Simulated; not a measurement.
**Geometry relaxation of TiO2 (part 2 of 2)**

The same run, continued: TiO2 (I4₁/amd, 6 atoms in the cell); DFT PBE+D3(BJ), scalar-relativistic, plane waves, PAW, no spin polarisation; cutoff 420 eV, 10×10×10 k-mesh, Gaussian smearing of 0.02 eV. The structure derives from an entry of the Crystallography Open Database.

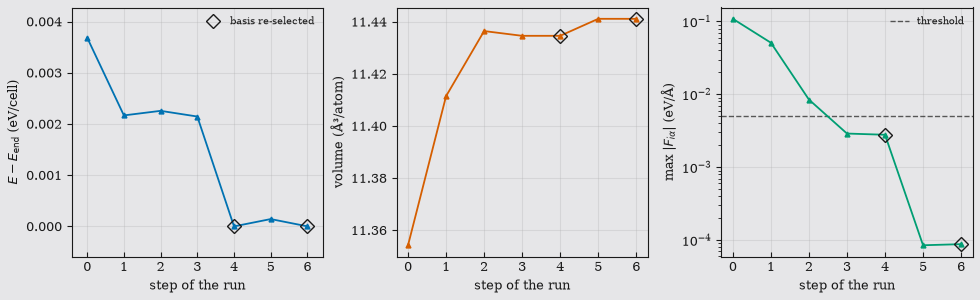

**Figure 1.** Progress of the relaxation, step by step (the first geometry is step 0 here and step 1 in the log).

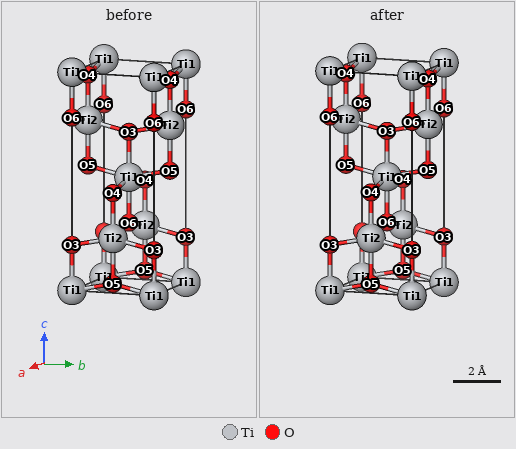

**Figure 2.** Before (left) and after (right) the relaxation, at one scale (ball-and-stick view of the cell 2 times as large as that of the calculation, set on its symmetry axes, seen slightly off an axis). The atoms keep their places relative to the cell (all moves are under 0.005 Å). The drawn cell changes as follows: a = b 3.784 → 3.787 Å (+0.1 %), c 9.515 → 9.571 Å (+0.6 %); the volume changes by +0.8 %. Distances before and after: Ti1–O3 1.980 → 1.992 Å. The space group stays I4_1/amd (No. 141). Over 4 geometry steps the energy falls by 3.5 meV per cell of the calculation. The largest force component goes from 0.11 to under 0.0001 eV/Å. Pressure: 1.70 GPa at the start and 0.00 GPa at the end. The energy change given includes the shifts at the re-selections in mid-walk, which come without any move. A last SCF at the same geometry on a re-selected plane-wave basis shifts the energy by −0.1 meV per cell of the calculation. (Atoms are counted from 1 in the order of the input.)

```
basis re-selected at this cell: Δ(F+E_penalty+E_count) = -1.419e-4 eV, ΔP = +0.002 GPa vs the last step (what re-selecting the basis moved, of the pressure what is left beyond the Pulay correction that the steps carried, after the strain that the cell walked since its last selection, with what the two solves' SCF thresholds leave and, on support functions, any second-order correction that the steps lacked; it is no measure of the basis error at this ecutwfc). This SCF's stress stands 1.44e-2 GPa from its target on what of the cell is left free (relax.cell.stress_tol is 5.00e-2 GPa) and its largest allowed force component is 8.81e-5 eV/Å (relax.f_tol is 5.00e-3 eV/Å): within both
SCF converged after 5 iterations
Free energy (F): -7278.830394 eV
Harris-Foulkes:  -7278.830394 eV  (|F-HF|=1.82e-12)
Internal energy: -7278.830394 eV  (E = F + TS)
E sigma→0 (E₀):  -7278.830394 eV
Fermi energy:    8.292293 eV
--- Per-component energies (eV) ---
  E_band       = -459.818452
  E_kinetic    = 1247.272311
  E_local      = -3578.949774  (includes V_loc(G=0)·N_el)
  E_nonlocal   = 196.493484
  E_hartree    = 1387.605112
  E_xc         = -492.680194
  E_vxc        = -623.918653  (∫ρ·V_xc dr)
  E_paw        = -2722.117309  (= ΣΔE_a)
  E_vpaw       = -475.936035  (= ΣTr[D̂ρ^β])
  E_aug_tail   = 0.010080  (compensation charges beyond the density's cutoff)
  E_ewald      = -3315.119294
  E_disp       = -1.344809  (pairwise vdW)
  E_smearing   = -0.000000  (= −TS)
  E_closure    = 0.000000  (closes the sum)
  Σ components = -7278.830394   (vs F -7278.830394, Δ=0.00e0)
--- Forces (eV/Å), atoms counted from 1 ---
  atom   1  Ti    -0.00000000     0.00000000    -0.00000000
  atom   2  Ti     0.00000000     0.00000000     0.00000000
  atom   3  O      0.00000000     0.00000000     0.00008812
  atom   4  O     -0.00000000     0.00000000     0.00008812
  atom   5  O     -0.00000000     0.00000000    -0.00008812
  atom   6  O      0.00000000     0.00000000    -0.00008812
  max |Σ_I F_I| component: 6.61e-18 eV/Å
--- Stress (GPa, compression-positive) ---
       -0.001159      -0.000000       0.000000
       -0.000000      -0.001159      -0.000000
        0.000000      -0.000000       0.014404
  P = ⅓ Tr σ = 0.0040 GPa (0.040 kbar)
--- Band table (eV; the first three rows and the last of 102) ---
  k-point 0: bands = ["-49.1261", "-49.0679", "-25.5911", "-25.3620", "-25.3620", "-25.2931", "-25.2931", "-25.2081", "-10.3951", "-9.3877", "-9.2573", "-8.9156", "3.3221", "3.4489", "3.4489", "3.8109", "5.1871", "5.1871", "5.2408", "6.4579", "6.4579", "6.4584", "6.7735", "6.7735", "9.3533", "10.0697", "11.2057", "11.2057", "11.2304", "11.2304"]
  k-point 1: bands = ["-49.1243", "-49.0689", "-25.5901", "-25.3799", "-25.3680", "-25.3032", "-25.2932", "-25.2048", "-10.2994", "-9.3289", "-9.2168", "-8.8880", "3.2412", "3.3019", "3.3323", "3.8217", "4.9900", "5.2727", "5.3474", "6.2322", "6.2488", "6.2994", "6.4915", "6.8968", "9.7762", "10.1327", "10.7900", "11.0252", "11.0548", "11.1903"]
  k-point 2: bands = ["-49.1192", "-49.0721", "-25.5875", "-25.4228", "-25.3833", "-25.3295", "-25.2911", "-25.2021", "-10.0356", "-9.1800", "-9.1059", "-8.8171", "2.8544", "3.0747", "3.2377", "3.9110", "4.5784", "5.0572", "5.2807", "5.5328", "5.6500", "6.1143", "6.6282", "6.9936", "10.1753", "10.3709", "10.5475", "10.8456", "10.9151", "11.3445"]
  k-point 101: bands = ["-49.0971", "-49.0971", "-25.4029", "-25.4029", "-25.3847", "-25.3847", "-25.2701", "-25.2701", "-9.8239", "-9.8239", "-9.1773", "-9.1773", "3.5352", "3.5352", "3.5646", "3.5646", "5.2166", "5.2166", "5.8910", "5.8910", "5.9701", "5.9701", "7.1114", "7.1114", "9.6993", "9.6993", "10.9855", "10.9855", "11.4657", "11.4657"]
--- Relaxed structure (5 steps of the walk, 5 accepted, 2 SCFs on fresh bases) ---
  F+E_penalty+E_count = -7278.83039429 eV   max|allowed force component| = 8.812e-5 eV/Å   (the final SCF, on the basis selected at the relaxed cell)
  cell:  # Å, volume = 68.6468 Å³
    - [-1.89368355213513, 1.89368355213513, 4.785697818261982]
    - [1.89368355213513, -1.89368355213513, 4.785697818261982]
    - [1.89368355213513, 1.89368355213513, -4.785697818261982]
  atoms:
    - { symbol: Ti, position: [-1.899190318887992e-21, -1.899190318888006e-21, -3.6410234970240233e-35] }
    - { symbol: Ti, position: [0.75, 0.2500000000000001, 0.5] }
    - { symbol: O, position: [0.20810131606814594, 0.20810131606814594, -2.996226767567395e-35] }
    - { symbol: O, position: [0.958101316068146, 0.458101316068146, 0.5] }
    - { symbol: O, position: [0.5418986839318543, 0.0418986839318541, 0.5000000000000001] }
    - { symbol: O, position: [0.7918986839318543, 0.7918986839318543, -2.48616878635383e-35] }
```

Trajectory as extended XYZ (Å, eV, eV/Å), 7 frames, from step=1 to step=7
```
6
Lattice="-1.8921 1.8921 4.7573 1.8921 -1.8921 4.7573 1.8921 1.8921 -4.7573" Properties=species:S:1:pos:R:3:forces:R:3 step=1 energy=-7278.82671 pressure_GPa=1.70
Ti    0.0000    0.0000    0.0000    0.0000   0.0000   0.0000
Ti    0.0000    1.8921    2.3786    0.0000   0.0000   0.0000
O     0.0000    0.0000    1.9800    0.0000   0.0000   0.1086
O     0.0000    1.8921    4.3586    0.0000   0.0000   0.1086
O     0.0000    1.8921    0.3987    0.0000   0.0000  -0.1086
O     0.0000    0.0000    7.5346    0.0000   0.0000  -0.1086
6
Lattice="-1.8946 1.8946 4.7686 1.8946 -1.8946 4.7686 1.8946 1.8946 -4.7686" Properties=species:S:1:pos:R:3:forces:R:3 step=2 energy=-7278.82823 pressure_GPa=0.50
Ti    0.0000    0.0000    0.0000    0.0000   0.0000   0.0000
Ti    0.0000    1.8946    2.3843    0.0000   0.0000   0.0000
O     0.0000    0.0000    1.9856    0.0000   0.0000   0.0510
O     0.0000    1.8946    4.3699    0.0000   0.0000   0.0510
O     0.0000    1.8946    0.3987    0.0000   0.0000  -0.0510
O     0.0000    0.0000    7.5516    0.0000   0.0000  -0.0510
6
Lattice="-1.8951 1.8951 4.7768 1.8951 -1.8951 4.7768 1.8951 1.8951 -4.7768" Properties=species:S:1:pos:R:3:forces:R:3 step=3 energy=-7278.82814 pressure_GPa=-0.04
Ti    0.0000    0.0000    0.0000    0.0000   0.0000   0.0000
Ti    0.0000    1.8951    2.3884    0.0000   0.0000   0.0000
O     0.0000    0.0000    1.9898    0.0000   0.0000   0.0085
O     0.0000    1.8951    4.3782    0.0000   0.0000   0.0085
O     0.0000    1.8951    0.3986    0.0000   0.0000  -0.0085
O     0.0000    0.0000    7.5637    0.0000   0.0000  -0.0085
6
Lattice="-1.8940 1.8940 4.7812 1.8940 -1.8940 4.7812 1.8940 1.8940 -4.7812" Properties=species:S:1:pos:R:3:forces:R:3 step=4 energy=-7278.82825 pressure_GPa=0.01
Ti    0.0000    0.0000    0.0000    0.0000   0.0000   0.0000
Ti    0.0000    1.8940    2.3906    0.0000   0.0000   0.0000
O     0.0000    0.0000    1.9913    0.0000   0.0000  -0.0029
O     0.0000    1.8940    4.3819    0.0000   0.0000  -0.0029
O     0.0000    1.8940    0.3993    0.0000   0.0000   0.0029
O     0.0000    0.0000    7.5712    0.0000   0.0000   0.0029
6
Lattice="-1.8940 1.8940 4.7812 1.8940 -1.8940 4.7812 1.8940 1.8940 -4.7812" Properties=species:S:1:pos:R:3:forces:R:3 step=5 energy=-7278.83039 pressure_GPa=0.06
Ti    0.0000    0.0000    0.0000    0.0000   0.0000   0.0000
Ti    0.0000    1.8940    2.3906    0.0000   0.0000   0.0000
O     0.0000    0.0000    1.9913    0.0000   0.0000  -0.0028
O     0.0000    1.8940    4.3819    0.0000   0.0000  -0.0028
O     0.0000    1.8940    0.3993    0.0000   0.0000   0.0028
O     0.0000    0.0000    7.5712    0.0000   0.0000   0.0028
6
Lattice="-1.8937 1.8937 4.7857 1.8937 -1.8937 4.7857 1.8937 1.8937 -4.7857" Properties=species:S:1:pos:R:3:forces:R:3 step=6 energy=-7278.83025 pressure_GPa=0.00
Ti    0.0000    0.0000    0.0000    0.0000   0.0000   0.0000
Ti    0.0000    1.8937    2.3928    0.0000   0.0000   0.0000
O     0.0000    0.0000    1.9918    0.0000   0.0000   0.0001
O     0.0000    1.8937    4.3847    0.0000   0.0000   0.0001
O     0.0000    1.8937    0.4010    0.0000   0.0000  -0.0001
O     0.0000    0.0000    7.5796    0.0000   0.0000  -0.0001
6
Lattice="-1.8937 1.8937 4.7857 1.8937 -1.8937 4.7857 1.8937 1.8937 -4.7857" Properties=species:S:1:pos:R:3:forces:R:3 step=7 energy=-7278.83039 pressure_GPa=0.00
Ti    0.0000    0.0000    0.0000    0.0000   0.0000   0.0000
Ti    0.0000    1.8937    2.3928    0.0000   0.0000   0.0000
O     0.0000    0.0000    1.9918    0.0000   0.0000   0.0001
O     0.0000    1.8937    4.3847    0.0000   0.0000   0.0001
O     0.0000    1.8937    0.4010    0.0000   0.0000  -0.0001
O     0.0000    0.0000    7.5796    0.0000   0.0000  -0.0001
```

The run was set up as follows.

Input
```yaml
crystal:
  lattice:
    - [-1.8921, 1.8921, 4.7573]
    - [1.8921, -1.8921, 4.7573]
    - [1.8921, 1.8921, -4.7573]
  atoms:
    - { symbol: Ti, position: [0.0, 0.0, 0.0] }
    - { symbol: Ti, position: [0.75, 0.25, 0.5] }
    - { symbol: O, position: [0.2081, 0.2081, 0.0] }
    - { symbol: O, position: [0.9581, 0.4581, 0.5] }
    - { symbol: O, position: [0.5419, 0.0419, 0.5] }
    - { symbol: O, position: [0.7919, 0.7919, 0.0] }
basis:
  ecutwfc: 420
kpoints:
  mp_grid: { grid: [10, 10, 10] }
hamiltonian:
  xc: pbe
  dispersion: d3bj
scf:
  occupations: { method: gaussian, width: 0.02 }
output:
  forces: true
  stress: true
  eigenvalues: true
relax:
  adjacent_minimum: "off"
  f_tol: 0.005
  max_steps: 80
  cell: { stress_tol: 0.05 }
```

Launched with:
```bash
dft run input.yaml --threads 8 --pin off --max-ram 22528MiB --backend cpu --events-out ev --progress --plain --runs-dir out
```

Results in brief

```csv
quantity,value
outcome,converged
space group (tolerance 0.01 Å),I4₁/amd (141)
electrons treated,48
free energy,−7278.8304 eV
Fermi energy,8.292 eV
gap on the k-point mesh,2.12 eV
pressure,0.00 GPa
final volume,68.65 Å³
largest force (length of the vector) at the end,under 0.001 eV/Å
final cell,"a = 5.484 Å, b = 5.484 Å, c = 5.484 Å, α = 139.60°, β = 139.60°, γ = 58.46°"
hardware,"8 threads of Intel Xeon @ 2.50GHz (Skylake/Cascade Lake), 32 GiB of memory available, shared host"
wall time,23 s (CPU time 2.3 min)
peak memory,0.64 GiB
```
